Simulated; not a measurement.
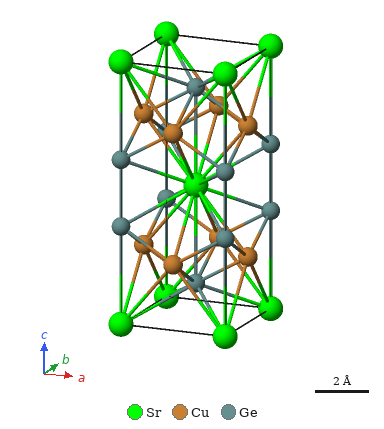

Figure: ball-and-stick view slightly off an axis. The outline marks the conventional unit cell.

SrCu2Ge2, ThCr₂Si₂ type, space group I4/mmm (No. 139), a = 4.293 Å, b = 4.293 Å, c = 10.287 Å, α = 90.00°, β = 90.00°, γ = 90.00°. Provenance: a structure listed in the Materials Project. Earlier steps of the study may have refined or changed the cell and positions. It went into a calculation with the program.

This one geometry was computed with an electronic-structure code (DFT, plane waves, PAW) at three levels of theory: r2SCAN, PBE and LDA.

**Which level gives the highest pressure at this volume, and what does that say about its equilibrium volume?**

Highest: PBE (0.0 GPa), which points to the largest equilibrium volume. Lowest, with the smallest volume: LDA (-6.8 GPa). Levels within 0.5 GPa of each other can't be told apart.

**How does the band gap change with the level of theory?**

All levels give a metal.

**Collect the results in a table.**

| level | cutoff (eV) | k-mesh of the run's cell | gap (eV) | pressure (GPa) |
| --- | --- | --- | --- | --- |
| r2SCAN | 500 | 12×12×12 | metal | -2.2 |
| PBE | 420 | 12×12×12 | metal | 0.0 |
| LDA | 420 | 12×12×12 | metal | -6.8 |

Gaps are taken on the k-mesh, the band path or extra points of each run.

Wall time of the runs with 5 atoms in the input: LDA single point, 4 min; PBE single point, 4 min; r2SCAN single point, 6.5 min. They ran on one thread of AMD EPYC 7R43 (Zen 3). Launch command: `dft run input.yaml --threads 1 --pin off --max-ram 2560MiB --backend cpu --events-out ev --progress --plain --runs-dir out`. This isn't a like-for-like benchmark. The hosts were shared with other jobs. The program was a development build.
